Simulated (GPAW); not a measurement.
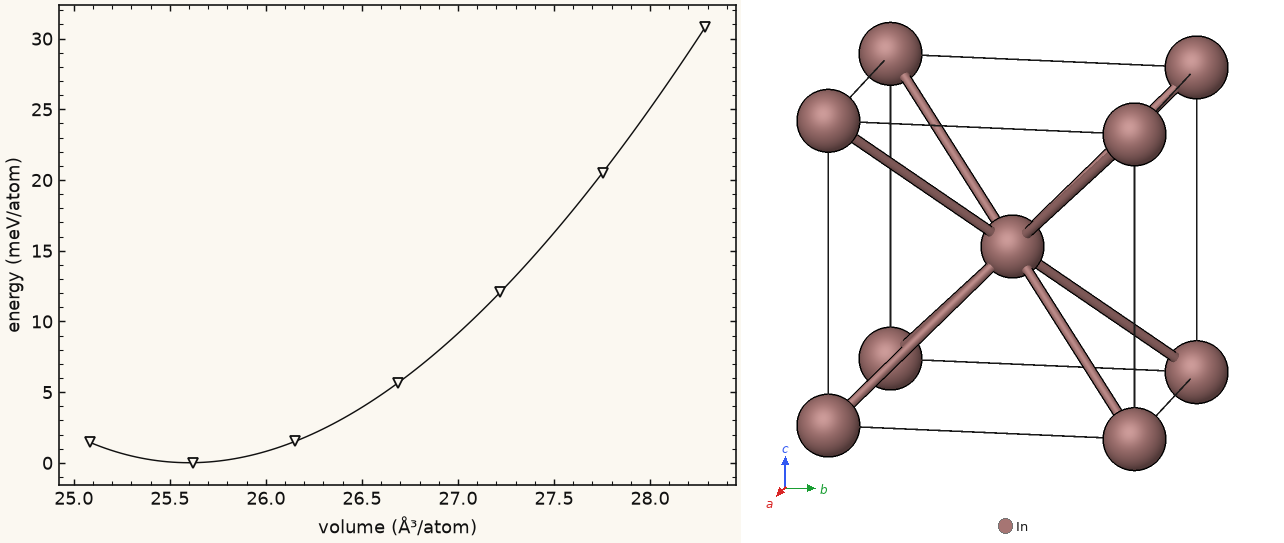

The picture above shows the energy against volume for In, space group Im-3m (No. 229). The conventional cell is drawn beside the plot.

Starting cell:
```xyz
1
Lattice="-1.8825 1.8825 1.8825 1.8825 -1.8825 1.8825 1.8825 1.8825 -1.8825" Properties=species:S:1:pos:R:3 pbc="T T T"
In    0.0000    0.0000    0.0000
```

Computed with GPAW 26.7.0: PAW DFT in plane waves, on a grid or in atomic orbitals, no spin polarisation; energies at scaled volumes of the given cell, shape and fractions fixed, counted from the fit's minimum, third-order Birch-Murnaghan fit. Level: PBEsol.

- k mesh: 10×10×10
- occupations: Fermi–Dirac
- smearing width: 0.05 eV
- potentials: PAW data sets made by gpaw setup for the functional
- wave cutoff: 600 eV
- program settings: basis pw

From this curve and the settings, what does the calculation give for the pressure at the same points?

The pressure falls from 0.85 GPa at volume 25.08 Å³/atom to −3.41 GPa at 28.29 Å³/atom, and changes sign near 25.56 Å³/atom.

```
volume (Å³/atom)  pressure (GPa)
           25.08            0.85
           25.62           -0.10
           26.15           -0.93
           26.69           -1.66
           27.22           -2.31
           27.75           -2.89
           28.29           -3.41
```

Time and hardware: the PBEsol equation of state behind this took 50 s (wall time) on one thread of Arm Neoverse V2. The host was shared with other jobs, which can slow a run.
